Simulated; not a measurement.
Run report: WTe2, geometry relaxation (part 1 of 2)

The run: geometry relaxation of WTe2 (P6₃/mmc, 6 atoms in the cell). Method and program: DFT, PBE, dispersion d3bj, plane waves, PAW, no spin polarisation.

The structure derives from a Materials Project entry. Figures and captions count atoms from 1; the log counts them from 0 in places.

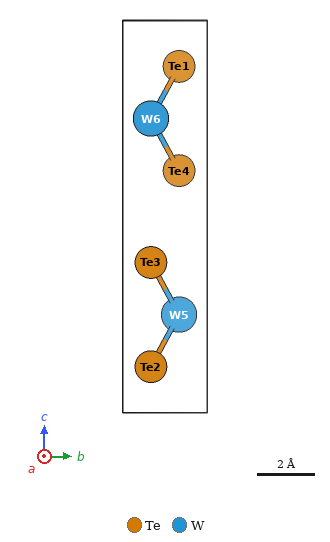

Figure 1. The starting structure (ball-and-stick view of the cell of the calculation, along the a axis; atoms are numbered from 1 in the order of the input). Near neighbours in the crystal (not all of them lie inside the picture): Te has 3 W at 2.71 Å; W has 6 Te at 2.71 Å.

**Summary**

| quantity | value |
| --- | --- |
| outcome | converged |
| space group (tolerance 0.01 Å) | P6₃/mmc (194) |
| electrons treated | 92 |
| free energy | −48692.9739 eV |
| Fermi energy | 14.305 eV |
| gap on the k-point mesh | 0.73 eV |
| pressure | 1.71 GPa |
| final volume | 142.36 Å³ |
| largest force (length of the vector) at the end | under 0.001 eV/Å |
| final cell | a = 3.447 Å, b = 3.447 Å, c = 13.832 Å, α = 90.00°, β = 90.00°, γ = 120.00° |
| hardware | 1 thread of Intel Xeon @ 2.90GHz (Ice Lake), 192 GiB of memory available, shared host |
| wall time | 85 s |
| peak memory | 0.58 GiB |

**Notes**

Settings chosen away from the usual ones: scf.eigensolver.kind set to davidson; scf.n_extra_bands set to 32. Spin–orbit coupling is left out, which matters for W.

**Input**
```yaml
crystal:
  lattice:
    - [3.4473782323, 0.0, 0.0]
    - [-1.7236891161, 2.9855171256, 0.0]
    - [0.0, 0.0, 13.8668995165]
  atoms:
    - { symbol: Te, position: [0.3333333333, 0.6666666667, 0.8828349742] }
    - { symbol: Te, position: [0.6666666667, 0.3333333333, 0.1171650258] }
    - { symbol: Te, position: [0.6666666667, 0.3333333333, 0.3828349742] }
    - { symbol: Te, position: [0.3333333333, 0.6666666667, 0.6171650258] }
    - { symbol: W, position: [0.3333333333, 0.6666666667, 0.25] }
    - { symbol: W, position: [0.6666666667, 0.3333333333, 0.75] }
basis:
  ecutwfc: 420
kpoints:
  mp_grid: { grid: [9, 9, 2] }
hamiltonian:
  xc: pbe
  dispersion: d3bj
scf:
  occupations: { method: gaussian, width: 0.02 }
  eigensolver: { kind: davidson }
  n_extra_bands: 32
output:
  forces: true
  eigenvalues: true
  stress: true
relax:
  adjacent_minimum: "off"
  f_tol: 0.008
  max_steps: 40
  cell: { stress_tol: 0.015, fix: [a, b, gamma] }
```

Launched with:
```bash
dft run input.yaml --threads 1 --pin off --max-ram 2560MiB --backend cpu --events-out ev --progress --plain --runs-dir out
```

**What the program printed**
```
scf.n_extra_bands = 32 over 46 filled bands (N_el = 92.0): the run solves 78 bands
Engine: dft, x86_64-unknown-linux-gnu
Pseudopotentials: kind: paw
Pseudopotential: Te, paw, valence charge 16, recommended cutoff 420 eV (normal), Te.paw
Pseudopotential: W, paw, valence charge 14, recommended cutoff 420 eV (normal), W.paw
Functional definition: PBE
  parameter kappa = 0.804
  parameter beta = 0.06672455060314922
  exchange = pbe_x(kappa = kappa, mu = beta*pi^2/3)
  correlation = pbe_c(beta = beta)
Crystal: 6 atoms, lattice volume = 142.721 Å³
Basis set: ecut = 420 eV, 2783 PW (Γ), exchange–correlation on 48×48×192 points (8 copies of the dense FFT grid, shifted against one another)
Bands: 78, of which v1, the nominal top of the filled ones, is band 46 counted from 1 (45 counted from 0)
Symmetry: 24 space group operations
Space group: P63/mmc (ITA 194), of the structure as read, at distance tolerance 5.2e-5 Å
k-points: 24 of 162
Non-local potential: Te, projectors of the file, l = 0: 2, l = 1: 2, l = 2: 2, l = 3: 2
Non-local potential: W, projectors of the file, l = 0: 3, l = 1: 2, l = 2: 2, l = 3: 1
PAW form: soft (Blöchl's): semilocal exchange-correlation on the pseudo side does not see the compensation charge
PAW one-centre angular grid: Te, 590 points (default); XC on 64 Gauss nodes
PAW one-centre angular grid: W, 590 points (default); XC on 64 Gauss nodes
Initial density: superposition of atomic densities (neutral atoms: chi_scale 0, normalization atom), corrected by the library's trained network
Initial wavefunctions: pseudopotential atomic-orbital guess
Functional: x = pbe(κ = 0.804, μ = 0.2195149727645171), c = pbe(β = 0.06672455060314922)
SCF iter   1: F=—  HF=-48692.960854 eV  |F-HF|=—  |Δ(HF+E_count)|=         —  Δρ=4.17e-3  dr2=8.49e-3  ethr=1.77e-3  ⟨swp⟩=13.3  Hψ=9452  notcnv=0
preconditioner: auto → Resta (q_TF=auto, 2.536 Å⁻¹)  ε∞=2.9  [insulator: Δε(μ)=0.756 eV  Ē_g=13.455 eV  σ=0.020 eV  W_gap=1.00  n_scr=52 (ndim 8)  ℏωp=18.6 eV  f_vac=0.011  D(μ)=0.00/eV (n_scr^D=0)  ε∞_Penn≈2.9]
SCF iter   2: F=—  HF=-48692.968683 eV  |F-HF|=—  |Δ(HF+E_count)|=   7.83e-3  Δρ=2.37e-3  dr2=2.63e-3  ethr=9.23e-6  ⟨swp⟩=6.4  Hψ=4919  notcnv=0  defer=19
SCF iter   3: F=—  HF=-48692.972674 eV  |F-HF|=—  |Δ(HF+E_count)|=   3.99e-3  Δρ=3.94e-4  dr2=8.19e-4  ethr=2.86e-6  ⟨swp⟩=3.6  Hψ=4220  notcnv=0  defer=4
iter 4 solved again at ethr=5.16e-8 eV; its pass at ethr=8.90e-7 eV (dr2=4.75e-5 eV) is discarded
SCF iter   4: F=—  HF=-48692.972604 eV  |F-HF|=—  |Δ(HF+E_count)|=   7.02e-5  Δρ=1.30e-4  dr2=4.85e-5  ethr=5.16e-8  ⟨swp⟩=2.2  Hψ=6002  notcnv=0
SCF iter   5: F=—  HF=-48692.972605 eV  |F-HF|=—  |Δ(HF+E_count)|=   1.62e-6  Δρ=4.82e-5  dr2=3.07e-6  ethr=5.16e-8  ⟨swp⟩=2.9  Hψ=3028  notcnv=0
SCF iter   6: F=—  HF=-48692.972611 eV  |F-HF|=—  |Δ(HF+E_count)|=   5.53e-6  Δρ=1.06e-5  dr2=1.77e-7  ethr=3.34e-9  ⟨swp⟩=3.0  Hψ=3342  notcnv=0
SCF iter   7: F=-48692.972611 eV  HF=-48692.972611 eV  |F-HF|=5.54e-9  |Δ(HF+E_count)|=   2.71e-7  Δρ=3.34e-6  dr2=1.61e-8  ethr=1.92e-10  ⟨swp⟩=3.0  Hψ=3875  notcnv=0
SCF 1 converged in 7 iterations: F = -48692.972611 eV  dr2 = 1.61e-8
  Residual-converged pass: ⟨swp⟩=2.2  Hψ=2990  notcnv=0  max |occ|·‖R‖ = 6.7e-6 eV (tolerance 6.7e-6 eV)  dr2=1.64e-8  dr2_onsite=7.25e-9  max |Δocc| = 3.2e-159
  greatest PAW one-centre occupation: 0.999 electrons in one spin orbital (limit 2), on the W atom at site 5 (counted from 0), in its partial waves of l = 0
relax step   1: F+E_penalty+E_count = -48692.97261094 eV  Δ(F+E_penalty+E_count) = +0.000e0 eV  max|allowed force component| = 9.193e-2 eV/Å  Δτ_max = 0.0000 Å  P = +2.014 GPa  Ω = 142.721 Å³  fix = [a, b, gamma]  reactions: a +2.785, b +2.785 GPa  (7 SCF iters, dr2 threshold 1.00e-7 eV, accepted)
Crystal: 6 atoms, lattice volume = 141.533 Å³
Basis set: ecut = 420 eV, 2757 PW (Γ), exchange–correlation on 48×48×192 points (8 copies of the dense FFT grid, shifted against one another)
Initial density: handed on by an earlier stage of this run
Initial wavefunctions: those handed on with the density
iter 1 solved again at ethr=2.22e-5 eV; its pass at ethr=1.00e-1 eV (dr2=2.04e-2 eV) is discarded
SCF iter   1: F=—  HF=-48692.962788 eV  |F-HF|=—  |Δ(HF+E_count)|=         —  Δρ=2.69e-3  dr2=2.09e-2  ethr=2.22e-5  ⟨swp⟩=7.5  Hψ=11501  notcnv=2
preconditioner: auto → Resta (q_TF=auto, 2.539 Å⁻¹)  ε∞=2.9  [insulator: Δε(μ)=0.662 eV  Ē_g=13.431 eV  σ=0.020 eV  W_gap=1.00  n_scr=52 (ndim 8)  ℏωp=18.7 eV  f_vac=0.004  D(μ)=0.00/eV (n_scr^D=0)  ε∞_Penn≈2.9]
SCF iter   2: F=—  HF=-48692.960766 eV  |F-HF|=—  |Δ(HF+E_count)|=   2.02e-3  Δρ=1.47e-3  dr2=5.70e-3  ethr=2.22e-5  ⟨swp⟩=2.0  Hψ=3006  notcnv=0  defer=2
iter 3 solved again at ethr=5.58e-8 eV; its pass at ethr=6.20e-6 eV (dr2=5.14e-5 eV) is discarded
SCF iter   3: F=—  HF=-48692.960054 eV  |F-HF|=—  |Δ(HF+E_count)|=   7.12e-4  Δρ=1.66e-4  dr2=5.22e-5  ethr=5.58e-8  ⟨swp⟩=3.0  Hψ=7085  notcnv=0
SCF iter   4: F=—  HF=-48692.960001 eV  |F-HF|=—  |Δ(HF+E_count)|=   5.34e-5  Δρ=4.39e-5  dr2=3.50e-6  ethr=5.58e-8  ⟨swp⟩=2.0  Hψ=2979  notcnv=0
iter 5 did not close the SCF: its close was put off for the readings that it lacked (scf_convergence_deferred on its scf_iter line)
SCF iter   5: F=-48692.960001 eV  HF=-48692.960001 eV  |F-HF|=7.52e-8  |Δ(HF+E_count)|=   1.14e-8  Δρ=1.36e-5  dr2=1.74e-7  ethr=3.81e-9  ⟨swp⟩=3.0  Hψ=3773  notcnv=0
SCF iter   6: F=-48692.960001 eV  HF=-48692.960001 eV  |F-HF|=6.51e-8  |Δ(HF+E_count)|=   1.76e-8  Δρ=6.00e-6  dr2=6.75e-8  ethr=1.89e-10  ⟨swp⟩=3.9  Hψ=3935  notcnv=0
SCF 2 converged in 6 iterations: F = -48692.960001 eV  dr2 = 6.75e-8
  Residual-converged pass: ⟨swp⟩=2.0  Hψ=2915  notcnv=0  max |occ|·‖R‖ = 1.2e-5 eV (tolerance 1.6e-5 eV)  dr2=6.95e-8  dr2_onsite=2.27e-8  max |Δocc| = 3.6e-126
relax step   2: F+E_penalty+E_count = -48692.96000067 eV  Δ(F+E_penalty+E_count) = +1.261e-2 eV  max|allowed force component| = 3.167e-1 eV/Å  Δτ_max = 0.0395 Å  P = +0.588 GPa  Ω = 141.533 Å³  energy of the carried Pulay correction = +2.849e-4 eV  fix = [a, b, gamma]  (6 SCF iters, dr2 threshold 5.58e-7 eV, rejected (line search))
Crystal: 6 atoms, lattice volume = 142.386 Å³
Basis set: ecut = 420 eV, 2759 PW (Γ), exchange–correlation on 48×48×192 points (8 copies of the dense FFT grid, shifted against one another)
iter 1 solved again at ethr=1.35e-5 eV; its pass at ethr=1.00e-1 eV (dr2=1.24e-2 eV) is discarded
SCF iter   1: F=—  HF=-48692.975645 eV  |F-HF|=—  |Δ(HF+E_count)|=         —  Δρ=2.06e-3  dr2=1.24e-2  ethr=1.35e-5  ⟨swp⟩=8.6  Hψ=11594  notcnv=2
preconditioner: auto → Resta (q_TF=auto, 2.537 Å⁻¹)  ε∞=2.9  [insulator: Δε(μ)=0.732 eV  Ē_g=13.452 eV  σ=0.020 eV  W_gap=1.00  n_scr=52 (ndim 8)  ℏωp=18.7 eV  f_vac=0.008  D(μ)=0.00/eV (n_scr^D=0)  ε∞_Penn≈2.9]
SCF iter   2: F=—  HF=-48692.974425 eV  |F-HF|=—  |Δ(HF+E_count)|=   1.22e-3  Δρ=1.12e-3  dr2=3.37e-3  ethr=1.35e-5  ⟨swp⟩=2.0  Hψ=3002  notcnv=0
iter 3 solved again at ethr=3.18e-8 eV; its pass at ethr=3.66e-6 eV (dr2=2.92e-5 eV) is discarded
SCF iter   3: F=—  HF=-48692.973994 eV  |F-HF|=—  |Δ(HF+E_count)|=   4.31e-4  Δρ=1.20e-4  dr2=2.88e-5  ethr=3.18e-8  ⟨swp⟩=3.1  Hψ=6736  notcnv=0
SCF iter   4: F=—  HF=-48692.973962 eV  |F-HF|=—  |Δ(HF+E_count)|=   3.24e-5  Δρ=3.25e-5  dr2=1.93e-6  ethr=3.14e-8  ⟨swp⟩=2.0  Hψ=2978  notcnv=0
SCF iter   5: F=—  HF=-48692.973962 eV  |F-HF|=—  |Δ(HF+E_count)|=   3.70e-9  Δρ=8.79e-6  dr2=8.24e-8  ethr=2.10e-9  ⟨swp⟩=3.0  Hψ=3624  notcnv=0
SCF iter   6: F=—  HF=-48692.973962 eV  |F-HF|=—  |Δ(HF+E_count)|=   9.86e-9  Δρ=3.02e-6  dr2=1.97e-8  ethr=8.96e-11  ⟨swp⟩=4.0  Hψ=3923  notcnv=0
SCF iter   7: F=—  HF=-48692.973962 eV  |F-HF|=—  |Δ(HF+E_count)|=   3.71e-9  Δρ=7.12e-7  dr2=9.50e-10  ethr=2.15e-11  ⟨swp⟩=3.0  Hψ=3654  notcnv=0
SCF iter   8: F=—  HF=-48692.973962 eV  |F-HF|=—  |Δ(HF+E_count)|=  9.75e-10  Δρ=1.90e-7  dr2=5.27e-11  ethr=1.89e-12 (applied; sched 1.03e-12)  ⟨swp⟩=3.0  Hψ=3344  notcnv=0
SCF iter   9: F=-48692.973962 eV  HF=-48692.973962 eV  |F-HF|=2.18e-11  |Δ(HF+E_count)|=  3.64e-11  Δρ=4.00e-8  dr2=1.82e-12  ethr=1.67e-12 (applied; sched 1.00e-12)  ⟨swp⟩=2.0  Hψ=2977  notcnv=0
SCF 3 converged in 9 iterations: F = -48692.973962 eV  dr2 = 1.82e-12
  Residual-converged pass: ⟨swp⟩=4.1  Hψ=4987  notcnv=0  max |occ|·‖R‖ = 9.7e-9 eV (tolerance 1.0e-8 eV)  dr2=2.27e-12  dr2_onsite=6.61e-13  max |Δocc| = 6.0e-150
relax step   3: F+E_penalty+E_count = -48692.97396167 eV  Δ(F+E_penalty+E_count) = -1.351e-3 eV  max|allowed force component| = 1.488e-3 eV/Å  Δτ_max = 0.0096 Å  P = +1.694 GPa  Ω = 142.386 Å³  energy of the carried Pulay correction = +8.003e-5 eV  fix = [a, b, gamma]  reactions: a +2.551, b +2.551 GPa  (9 SCF iters, accepted)
Crystal: 6 atoms, lattice volume = 142.364 Å³
iter 1 solved again at ethr=1.05e-8 eV; its pass at ethr=1.00e-1 eV (dr2=9.67e-6 eV) is discarded
SCF iter   1: F=—  HF=-48692.973999 eV  |F-HF|=—  |Δ(HF+E_count)|=         —  Δρ=1.12e-5  dr2=2.82e-7  ethr=1.05e-8  ⟨swp⟩=7.4  Hψ=9673  notcnv=0
preconditioner: auto → Resta (q_TF=auto, 2.537 Å⁻¹)  ε∞=2.9  [insulator: Δε(μ)=0.728 eV  Ē_g=13.451 eV  σ=0.020 eV  W_gap=1.00  n_scr=52 (ndim 8)  ℏωp=18.7 eV  f_vac=0.007  D(μ)=0.00/eV (n_scr^D=0)  ε∞_Penn≈2.9]
SCF iter   2: F=—  HF=-48692.973968 eV  |F-HF|=—  |Δ(HF+E_count)|=   3.11e-5  Δρ=5.69e-6  dr2=4.74e-8  ethr=3.06e-10  ⟨swp⟩=2.0  Hψ=2976  notcnv=0
iter 3 solved again at ethr=2.67e-12 eV; its pass at ethr=5.15e-11 eV (dr2=2.46e-9 eV) is discarded
SCF iter   3: F=—  HF=-48692.973968 eV  |F-HF|=—  |Δ(HF+E_count)|=   4.14e-9  Δρ=1.29e-6  dr2=2.26e-9  ethr=2.67e-12  ⟨swp⟩=3.0  Hψ=6153  notcnv=0
iter 4 did not close the SCF: its close was put off for the readings that it lacked (scf_convergence_deferred on its scf_iter line)
SCF iter   4: F=-48692.973968 eV  HF=-48692.973968 eV  |F-HF|=3.64e-11  |Δ(HF+E_count)|=  3.78e-10  Δρ=3.09e-7  dr2=2.39e-10  ethr=2.46e-12  ⟨swp⟩=2.8  Hψ=3019  notcnv=0
iter 5 did not close the SCF: its close was put off for the readings that it lacked (scf_convergence_deferred on its scf_iter line)
SCF iter   5: F=-48692.973968 eV  HF=-48692.973968 eV  |F-HF|=7.28e-12  |Δ(HF+E_count)|=  7.28e-11  Δρ=8.47e-8  dr2=1.07e-11  ethr=1.65e-12 (applied; sched 1.00e-12)  ⟨swp⟩=2.0  Hψ=2976  notcnv=0
SCF iter   6: F=-48692.973968 eV  HF=-48692.973968 eV  |F-HF|=7.28e-12  |Δ(HF+E_count)|=  7.28e-12  Δρ=3.37e-8  dr2=1.64e-12  ethr=1.65e-12 (applied; sched 1.00e-12)  ⟨swp⟩=2.0  Hψ=2976  notcnv=0
SCF 4 converged in 6 iterations: F = -48692.973968 eV  dr2 = 1.64e-12
  Residual-converged pass: ⟨swp⟩=2.3  Hψ=2789  notcnv=0  max |occ|·‖R‖ = 6.9e-7 eV (tolerance 6.9e-7 eV)  dr2=1.84e-12  dr2_onsite=4.54e-13  max |Δocc| = 2.8e-155
relax step   4: F+E_penalty+E_count = -48692.97396791 eV  Δ(F+E_penalty+E_count) = -6.240e-6 eV  max|allowed force component| = 7.906e-5 eV/Å  Δτ_max = 0.0001 Å  P = +1.706 GPa  Ω = 142.364 Å³  energy of the carried Pulay correction = +8.538e-5 eV  fix = [a, b, gamma]  reactions: a +2.558, b +2.558 GPa  (6 SCF iters, dr2 threshold 1.07e-9 eV, accepted)
Initial wavefunctions: pseudopotential atomic-orbital guess (no wavefunctions were taken with the density)
iter 1 solved again at ethr=1.05e-7 eV; its pass at ethr=1.00e-1 eV (dr2=9.68e-5 eV) is discarded
SCF iter   1: F=—  HF=-48692.973910 eV  |F-HF|=—  |Δ(HF+E_count)|=         —  Δρ=4.62e-6  dr2=4.22e-9  ethr=1.05e-7  ⟨swp⟩=14.0  Hψ=17725  notcnv=0
SCF iter   2: F=—  HF=-48692.973879 eV  |F-HF|=—  |Δ(HF+E_count)|=   3.11e-5  Δρ=2.50e-6  dr2=1.21e-9  ethr=4.59e-12  ⟨swp⟩=5.0  Hψ=5113  notcnv=0
iter 3 solved again at ethr=1.00e-12 eV; its pass at ethr=1.31e-12 eV (dr2=3.09e-11 eV) is discarded
SCF iter   3: F=—  HF=-48692.973879 eV  |F-HF|=—  |Δ(HF+E_count)|=   1.59e-9  Δρ=3.63e-7  dr2=2.95e-11  ethr=1.65e-12 (applied; sched 1.00e-12)  ⟨swp⟩=2.0  Hψ=6171  notcnv=0
iter 4 did not close the SCF: its close was put off for the readings that it lacked (scf_convergence_deferred on its scf_iter line)
SCF iter   4: F=-48692.973879 eV  HF=-48692.973879 eV  |F-HF|=0.00e0  |Δ(HF+E_count)|=  5.09e-11  Δρ=5.20e-8  dr2=1.25e-12  ethr=1.65e-12 (applied; sched 1.00e-12)  ⟨swp⟩=2.0  Hψ=2976  notcnv=0
iter 5 did not close the SCF: its close was put off for the readings that it lacked (scf_convergence_deferred on its scf_iter line)
SCF iter   5: F=-48692.973879 eV  HF=-48692.973879 eV  |F-HF|=2.91e-11  |Δ(HF+E_count)|=  1.46e-11  Δρ=6.68e-9  dr2=6.41e-14  ethr=1.65e-12 (applied; sched 1.00e-12)  ⟨swp⟩=2.0  Hψ=2976  notcnv=0
iter 6 did not close the SCF: its close was put off for the readings that it lacked (scf_convergence_deferred on its scf_iter line)
SCF iter   6: F=-48692.973879 eV  HF=-48692.973879 eV  |F-HF|=1.46e-11  |Δ(HF+E_count)|=  7.28e-12  Δρ=4.12e-9  dr2=1.06e-14  ethr=1.65e-12 (applied; sched 1.00e-12)  ⟨swp⟩=2.0  Hψ=2976  notcnv=0
iter 7 did not close the SCF: its close was put off for the readings that it lacked (scf_convergence_deferred on its scf_iter line)
SCF iter   7: F=-48692.973879 eV  HF=-48692.973879 eV  |F-HF|=2.18e-11  |Δ(HF+E_count)|=  2.18e-11  Δρ=9.67e-10  dr2=1.46e-15  ethr=1.65e-12 (applied; sched 1.00e-12)  ⟨swp⟩=2.0  Hψ=2976  notcnv=0
SCF iter   8: F=-48692.973879 eV  HF=-48692.973879 eV  |F-HF|=7.28e-12  |Δ(HF+E_count)|=  2.18e-11  Δρ=7.25e-10  dr2=3.90e-16  ethr=1.65e-12 (applied; sched 1.00e-12)  ⟨swp⟩=2.0  Hψ=2976  notcnv=0
SCF 5 converged in 8 iterations: F = -48692.973879 eV  dr2 = 3.90e-16
  Residual-converged pass: ⟨swp⟩=2.9  Hψ=3321  notcnv=0  max |occ|·‖R‖ = 9.7e-9 eV (tolerance 1.0e-8 eV)  dr2=2.77e-16  dr2_onsite=2.23e-16  max |Δocc| = 1.0e-154
relax step   5: F+E_penalty+E_count = -48692.97387885 eV  Δ(F+E_penalty+E_count) = +8.906e-5 eV  max|allowed force component| = 8.242e-5 eV/Å  Δτ_max = 0.0000 Å  P = +1.706 GPa  Ω = 142.364 Å³  fix = [a, b, gamma]  reactions: a +2.558, b +2.558 GPa  stress off target by 2.55e-3 GPa on what of the cell is left free  SCF on the basis re-selected at this cell (its energy is not comparable with the rows above)  (8 SCF iters)
```
